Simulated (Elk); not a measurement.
```
Dy Ag
1.0
     3.60671    0.00000    0.00000
     0.00000    3.60671    0.00000
     0.00000    0.00000    3.60671
Dy Ag
1 1
Direct
  0.00000 0.00000 0.00000
  0.50000 0.50000 0.50000
```

Space group Pm-3m; a structure from a database of computed crystals, not necessarily the ambient phase; the SCF solution may not be the lowest one; no Hubbard U on the f states and no spin–orbit coupling; spin-polarised.

Method: Elk, DFT, PBE, all-electron APW+lo, Dirac cores, scalar-relativistic bands.

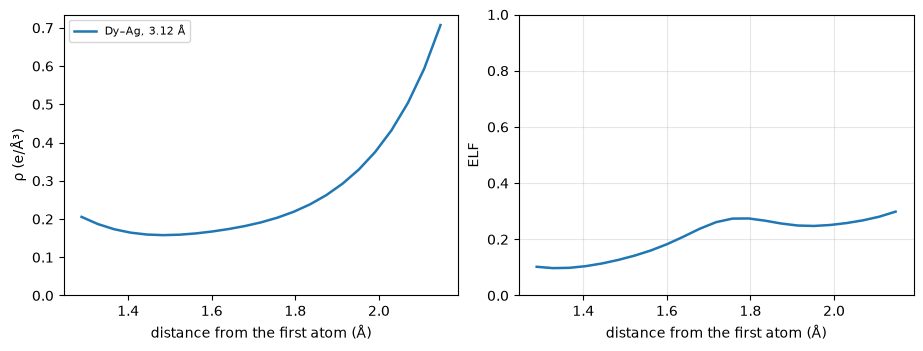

DyAg. Electron density and electron localisation function along straight lines between neighbouring atoms. The curves leave out the atomic cores.

What can be read from the curves?

Dy–Ag (3.12 Å): ρ at the midpoint is about 0.16 e/Å³; the ELF is about 0.15 at the midpoint (no shared electron pair shows on this line).

Run time: the Elk run behind this (2 atoms in its input) needed 5.1 min of wall time on one thread of Arm Neoverse N1. Command: `OMP_NUM_THREADS=1 elk`. The host was shared with other jobs, which can slow a run.
